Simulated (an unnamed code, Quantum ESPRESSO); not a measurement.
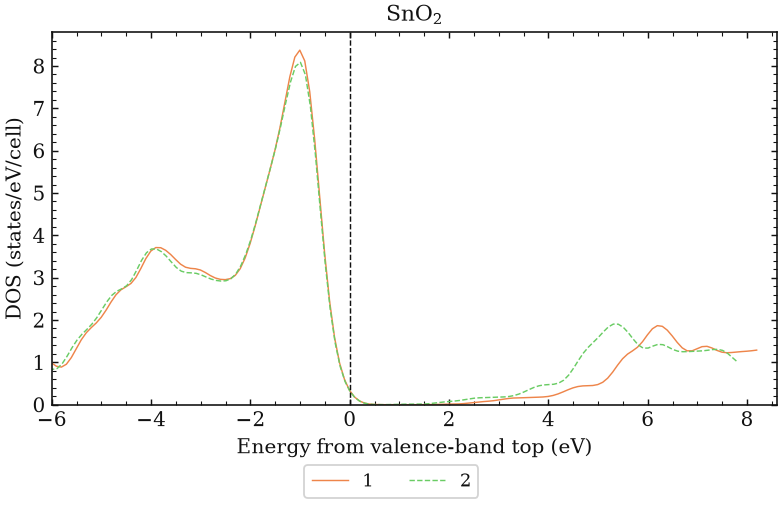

Total densities of states of rutile-type SnO$_{2}$, space group P4_2/mnm (No. 136), 6 atoms in the cell (a = 4.738 Å, c = 3.187 Å (tetragonal axes)), by two methods on the same cell. The DOS curves are built from the levels of the k mesh with Gaussians 0.55 eV wide, which also blur the band edges; ripples of that width can come from the mesh. Each is counted from its own valence-band top.

Which curve is which? The methods: PBEsol (Quantum ESPRESSO), r2SCAN (unnamed-code LAPW).

Answer. 1 is r2SCAN (unnamed-code LAPW); 2 is PBEsol (Quantum ESPRESSO). r2SCAN (unnamed-code LAPW) gives a gap of 1.96 eV and PBEsol (Quantum ESPRESSO) gives a gap of 1.19 eV.

Settings. r2SCAN (unnamed-code LAPW): all-electron LAPW, no spin polarisation, no spin-orbit coupling, 6×6×8 k mesh, Fermi-Dirac smearing of 0.05 eV (unnamed code). PBEsol (Quantum ESPRESSO): GBRV 1.5 PBEsol, no spin polarisation, no spin-orbit coupling, 6×6×8 k mesh, 925 eV cutoff, Fermi-Dirac smearing of 0.05 eV (Quantum ESPRESSO).

Gaps are the smallest over all k points computed. The two runs differ in program as well. The cell is at 3 GPa in r2SCAN (unnamed-code LAPW) and 5 GPa in PBEsol (Quantum ESPRESSO). LDA, GGA and most meta-GGA functionals understate gaps.

Wall-clock with 6 atoms in the input: r2SCAN band structure in the unnamed code, 15 s on 4 threads of Intel Xeon 6975P-C (Granite Rapids). Time covers all that its run computed. The hosts were shared, and the unnamed code was a development build. The version of Quantum ESPRESSO was 7.5.
